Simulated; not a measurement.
System: YIn₃, space group Pm-3m (No. 221).

Starting cell:
```
In Y
1.0
     4.60000    0.00000    0.00000
     0.00000    4.60000    0.00000
     0.00000    0.00000    4.60000
In Y
3 1
Direct
  0.50000 0.50000 0.00000
  0.50000 0.00000 0.50000
  0.00000 0.50000 0.50000
  0.00000 0.00000 0.00000
```

How it was computed, with an electronic-structure code: plane-wave DFT, no spin polarisation; energies at scaled volumes of the given cell, shape and fractions fixed, counted from the fit's minimum, third-order Birch-Murnaghan fit. Level: PBE.

| setting | value |
| --- | --- |
| k mesh | 6×6×6 |
| occupations | Fermi–Dirac |
| smearing width | 0.05 eV |
| potentials | built-in PAW |
| wave cutoff | 420 eV |
| density cutoff | 1680 eV |

Predict the energy against volume. The volume takes the values 22.87, 23.36, 23.85, 24.33, 24.82, 25.31, 25.79 Å³/atom.

A third-order Birch–Murnaghan fit gives V0 = 25.18 Å³/atom, B0 = 53.1 GPa and B′ = 5.2. The energy is 42.64 meV/atom at volume 22.87 Å³/atom and 2.37 meV/atom at 25.79 Å³/atom; the lowest computed point is at volume 25.31 Å³/atom (0.11 meV/atom).

| volume (Å³/atom) | energy (meV/atom) |
| --- | --- |
| 22.87 | 42.64 |
| 23.36 | 25.41 |
| 23.85 | 13.06 |
| 24.33 | 5.04 |
| 24.82 | 0.87 |
| 25.31 | 0.11 |
| 25.79 | 2.37 |

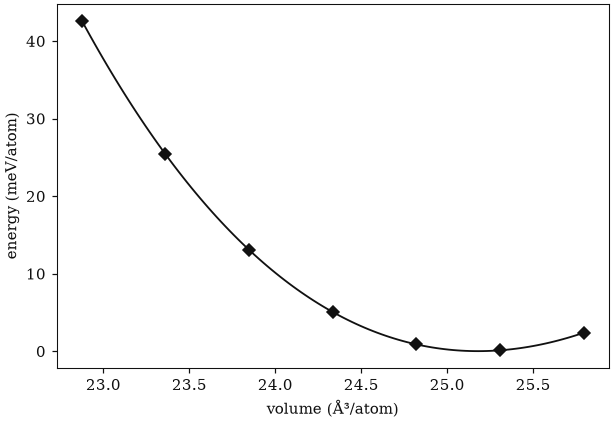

Cost: the PBE equation of state behind this (4 atoms in its input) took 9.9 s on 2 threads of Intel Xeon at 2.8 GHz (Skylake/Cascade Lake). The host was shared, so the time is rough. The program was a development build.
